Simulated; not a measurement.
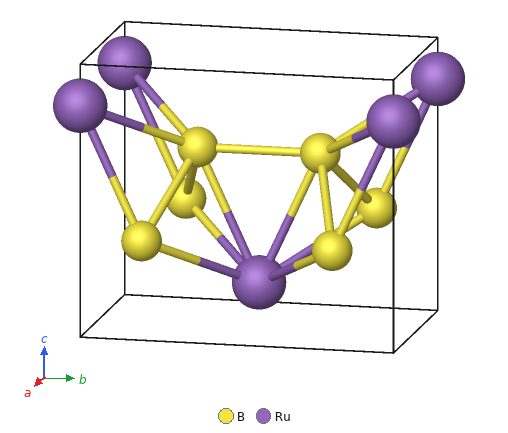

A ball-and-stick rendering, viewed slightly off an axis. Lines trace the edges of the conventional unit cell. Cell: a = 2.88 Å, b = 4.65 Å, c = 4.05 Å, α = 90.00°, β = 90.00°, γ = 90.00°.

The model was built from a structure as deposited in the Crystallography Open Database. Earlier steps of the study, as a rule a relaxation of our own, may have changed the cell and positions, so they can lie some per cent off the listed ones. It was run through an electronic-structure code as a DFT input.

Question: State composition, symmetry and coordination.

Answer: It has the composition B₂Ru. Its lattice is primitive orthorhombic, its space group Pmmn (No. 59). Counting shared atoms by their share gives 4 B, 2 Ru, or 6 atoms. Each B has four Ru and three B (about 2.2 to 2.3 Å to Ru, 1.8 to 1.9 Å to B). The coordination shell of Ru holds eight B at about 2.2 to 2.3 Å. Some metal-metal contacts may not be counted. The bonds build a three-dimensional framework.

Results below were computed with an electronic-structure code, DFT PBEsol, scalar-relativistic, plane waves, PAW; the settings were a cutoff energy of 420 eV, a 14×8×10 grid in reciprocal space, Gaussian smearing of 0.1 eV, no spin polarisation.

Question: Predict the gap.

Answer: No gap: in this calculation bands cross the Fermi level.

Question: What are the atomic charges by Bader's partition?

Answer: B -0.06 e; Ru +0.11 e.

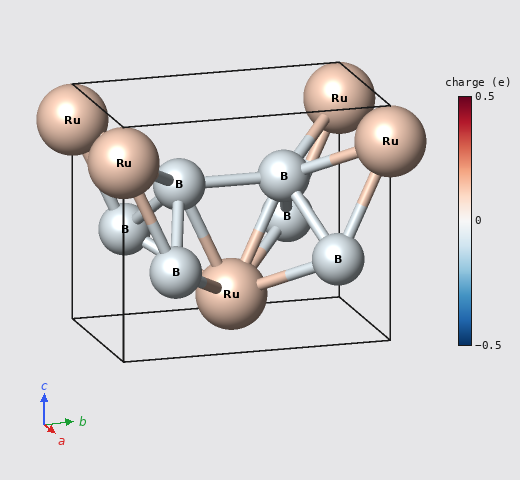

The atoms coloured by those charges. The run's cell of 6 atoms is drawn.

Question: Has the structure come to rest?

Answer: No. The largest force is 0.10 eV/Å, on B. The pressure is -6.5 GPa, so the cell would contract.

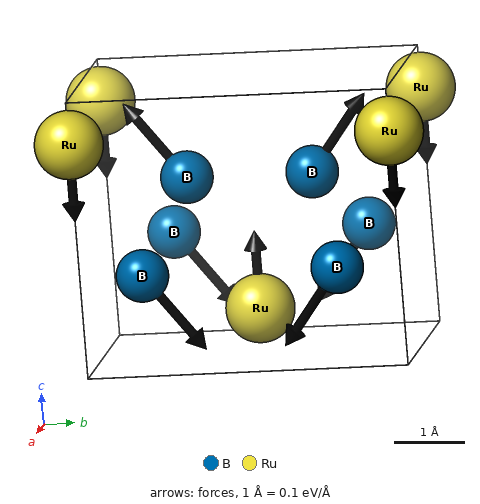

The forces as arrows. The run's cell of 6 atoms is drawn.

Run time: the PBEsol single point behind this (6 atoms in its input) took 3.6 min (wall time) on one thread of Intel Xeon at 2.5 GHz (Skylake/Cascade Lake), with a peak memory of 0.73 GiB. Command: `dft run input.yaml --threads 1 --pin off --max-ram 2560MiB --backend cpu --events-out ev --progress --plain --runs-dir out`. The host was shared, and the program was a development build.
